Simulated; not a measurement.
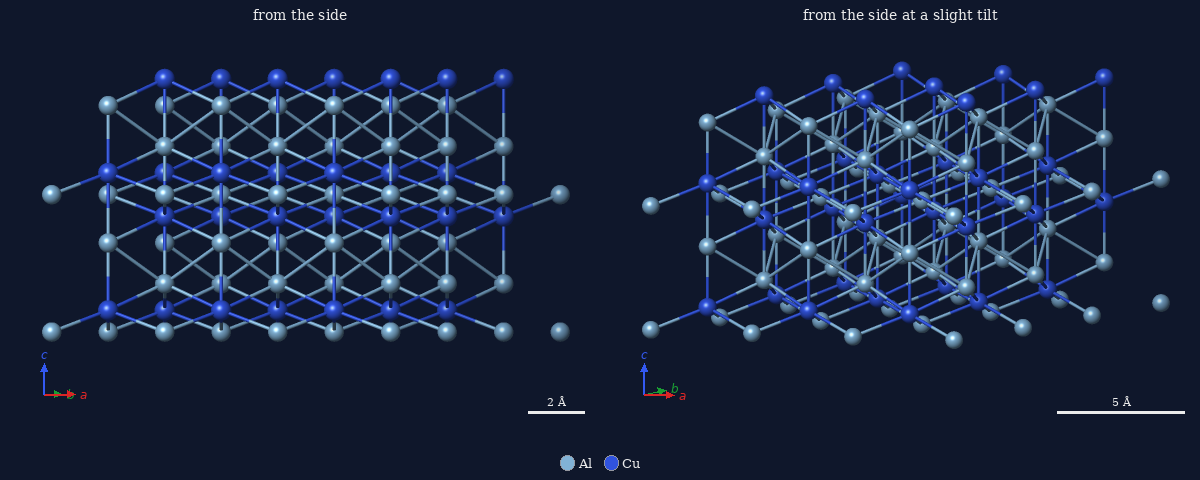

A ball-and-stick picture of a periodic slab, seen from the side and from the side at a slight tilt. The surface normal points up in side views; the vacuum is left out. 3×3 cells are drawn in the plane, with atoms at the edges repeated.

The cell holds 6 Al, 4 Cu.

### Are the two faces alike, and what ends them?

The top face ends in Cu, the bottom face in Al. The faces differ, so the slab can carry a dipole.

### What is the slab's thickness, atom centre to atom centre?

About 9 Å from the lowest to the highest atom.

### Give the sequence of planes from the top.

Ten planes: Cu / Al / Al / Cu / Al / Cu / Al / Al / Cu / Al.

The model was built from a structure listed in the Materials Project. The crystal was then opened or pressed together across a cut. It was run through an electronic-structure code as a DFT input.

At this level of theory the run's own cell isn't at rest (forces up to 0.8 eV/Å), so its distances can differ from those at equilibrium, the more so the softer the solid.

Timing: the PBEsol single point behind this (10 atoms in its input) took 30 s of wall time on 2 threads of Intel Xeon 6975P-C (Granite Rapids), with a peak memory of 1.1 GiB. The host was shared, and the program was a development build.
